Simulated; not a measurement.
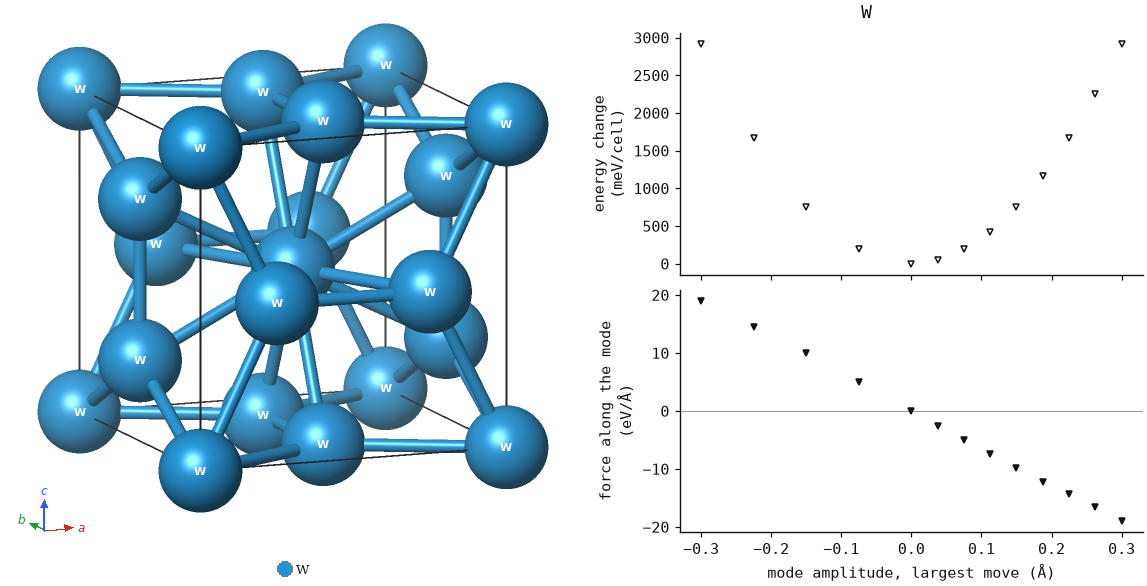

Plotted: energy change and force along the mode against mode amplitude for W, space group Pm-3n (No. 223). The cell is drawn beside the plot.

Starting cell:
```xyz
8
Lattice="5.0320 0.0000 0.0000 0.0000 5.0320 0.0000 0.0000 0.0000 5.0320" Properties=species:S:1:pos:R:3 pbc="T T T"
W     0.0000    0.0000    0.0000
W     2.5160    2.5160    2.5160
W     0.0000    2.5160    1.2580
W     0.0000    2.5160    3.7740
W     1.2580    0.0000    2.5160
W     3.7740    0.0000    2.5160
W     2.5160    3.7740    0.0000
W     2.5160    1.2580    0.0000
```

Displacement pattern for amplitude 1 (x, y, z for each atom, in the order of the cell):
| atom | x | y | z |
| --- | --- | --- | --- |
| W1 | 0.71 | 0.71 | 0.00 |
| W2 | 0.71 | 0.71 | 0.00 |
| W3 | −0.31 | −0.31 | 0.00 |
| W4 | −0.31 | −0.31 | 0.00 |
| W5 | −0.09 | −0.31 | 0.00 |
| W6 | −0.09 | −0.31 | 0.00 |
| W7 | −0.31 | −0.09 | 0.00 |
| W8 | −0.31 | −0.09 | 0.00 |

How it was computed, with an electronic-structure code: a normal mode of the cell frozen into a crystal at growing amplitude, by plane-wave density functional theory with PAW datasets, free energies less that of the undisturbed cell; scalar-relativistic. Level: PBEsol, no spin polarisation.

- wave cutoff: 420 eV
- k mesh: 8×8×8
- occupations: Gaussian
- smearing width: 0.15 eV
- k shift: (0, 0, 0) (mesh steps)
- start: relaxed

The points at mode amplitude −0.225, −0.075, 0.15 and 0.3 follow from computed ones by symmetry.

### Is the starting structure at a minimum along this coordinate?

Yes: the energy rises on both sides of the starting structure, which is therefore a minimum along this path.

### Read off the course of the force along the mode.

It falls from 18.9 eV/Å at mode amplitude −0.3000 Å to −18.9 eV/Å at 0.3000 Å, and changes sign near 0.000 Å.

### What does the calculation give for the harmonic force constant k (E = k x²/2 near the start)?

67.5 eV/Å².

### What does the calculation give for the phonon wavenumber?

189 cm⁻¹.

Time and hardware: 9 of the runs behind this (PBEsol single point; inputs of 8 atoms) needed 14 to 49 s of wall time each (median 46 s), on 2 threads of Arm Neoverse V2 or Intel Xeon at 2.5 GHz (Skylake/Cascade Lake). Launch command: `dft run input.yaml --threads 2 --pin off --max-ram 5120MiB --backend cpu --events-out ev --progress --plain --runs-dir out`. The hosts were shared, and the program was a development build.
